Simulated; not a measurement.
AgCl

Input file:

```
crystal:
  lattice:
    - [0.0, 2.77315, 2.77315]
    - [2.77315, 0.0, 2.77315]
    - [2.77315, 2.77315, 0.0]
  atoms:
    - { symbol: Ag, position: [0.5, 0.5, 0.5] }
    - { symbol: Cl, position: [0.0, 0.0, 0.0] }
basis:
  ecutwfc: 420
kpoints:
  mp_grid: { grid: [8, 8, 8] }
hamiltonian:
  xc: pbe
scf:
  occupations: { method: gaussian, width: 0.02 }
output:
  forces: true
  stress: true
  eigenvalues: true
  write_density: true
  write_potential: true
  elf: true
  volumetric_format: npy
relax:
  adjacent_minimum: "off"
  f_tol: 0.005
  max_steps: 80
  cell: { stress_tol: 0.05 }
```

Command:

```sh
dft run input.yaml --threads 4 --pin off --max-ram 10240MiB --backend cpu --events-out ev --progress --plain --runs-dir out
```

Below, planes, directions and counts refer to the conventional cell (a = 5.61 Å, b = 5.61 Å, c = 5.61 Å, α = 90.00°, β = 90.00°, γ = 90.00°).

The fields are those of the relaxed geometry.

Space group Fm-3m.

Level of theory: DFT PBE, scalar-relativistic, plane waves, PAW.

Predict the valence pseudo-density and electron localisation function between the atoms.

Ag–Cl (2.81 Å): the density is about 0.21 e/Å³ at the midpoint; the ELF peaks at about 0.85 in the valence shell of Cl, 0.7 Å from its nucleus, and drops to about 0.10 between the two atoms; no localised pair shows between them.

Metal or insulator at this level of theory?

It is gapped, with a Kohn–Sham gap of 0.92 eV on the k-point mesh, an upper bound to the gap of this method.

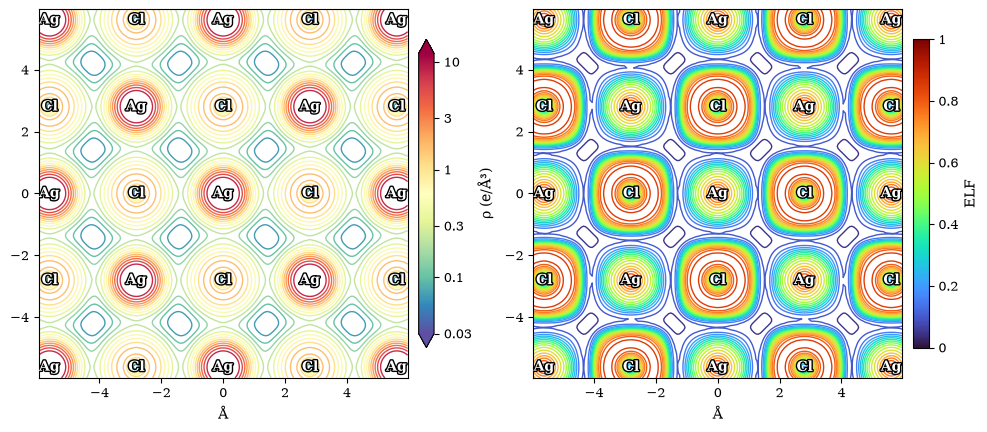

Computed valence pseudo-density and electron localisation function on the (010) plane of the conventional cell, in this order. 

Core electrons are frozen (PAW), and the valence fields are smoothed inside the atomic spheres.

A run of the PBE cell relaxation behind this (2 atoms in its input) took 1.6 s (wall time) on 4 threads of Arm Neoverse V2, with a peak memory of 0.32 GiB. The host was shared, so the time is rough. The program was a development build.
